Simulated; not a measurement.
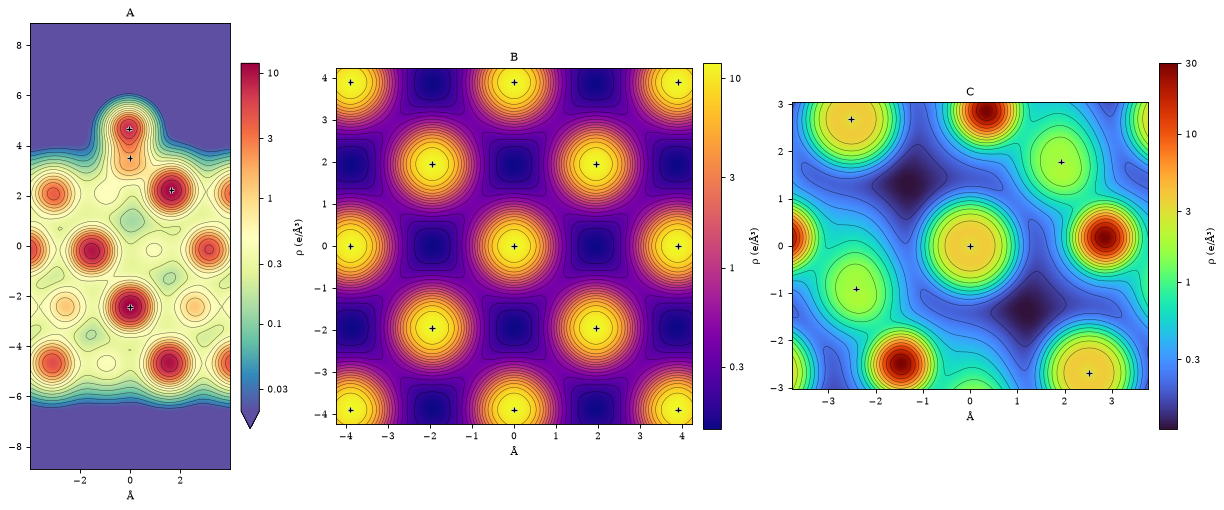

The valence charge density (pseudo) of 3 systems, each on a plane through atoms (crosses mark nuclei in the plane).

Level of theory: DFT LDA, scalar-relativistic, plane waves, PAW.

System 1: Pt, the (001) plane of the conventional cell. Space group Fm-3m.

```xyz
4
Lattice="3.8936 0.0000 0.0000 0.0000 3.8936 0.0000 0.0000 0.0000 3.8936" Properties=species:S:1:pos:R:3 pbc="T T T"
Pt    0.0000    0.0000    0.0000
Pt    1.9468    1.9468    0.0000
Pt    1.9468    0.0000    1.9468
Pt    0.0000    1.9468    1.9468
```

System 2: YNiC2, the (111) plane of the conventional cell. Space group Amm2; a structure from a database of computed crystals, not necessarily the ambient phase; computed without spin polarisation.

System 3: Pt8CO (slab), the (110) plane of the calculation cell, a cut from vacuum to vacuum. 

### Which map belongs to which system?

Panel A is system 3, Pt8CO: the plane holds Pt, C and O. C–O (1.17 Å): ρ at the midpoint is about 3.7 e/Å³. Panel B is system 1, Pt: the plane holds Pt. Pt–Pt (2.75 Å): the density is about 0.39 e/Å³ at the midpoint. Panel C is system 2, YNiC2: the plane holds Y and C. Y–C (2.58 Å): ρ is about 0.26 e/Å³ halfway.

Wall-clock times: LDA cell relaxation (2 runs), 12 s to 2.4 min each on 1 to 2 threads; LDA relaxation (10 atoms), 5 min on 2 threads. They ran on various Arm Neoverse and Intel Xeon processors. This isn't a like-for-like benchmark. The hosts were shared, so the times are rough. The program was a development build.
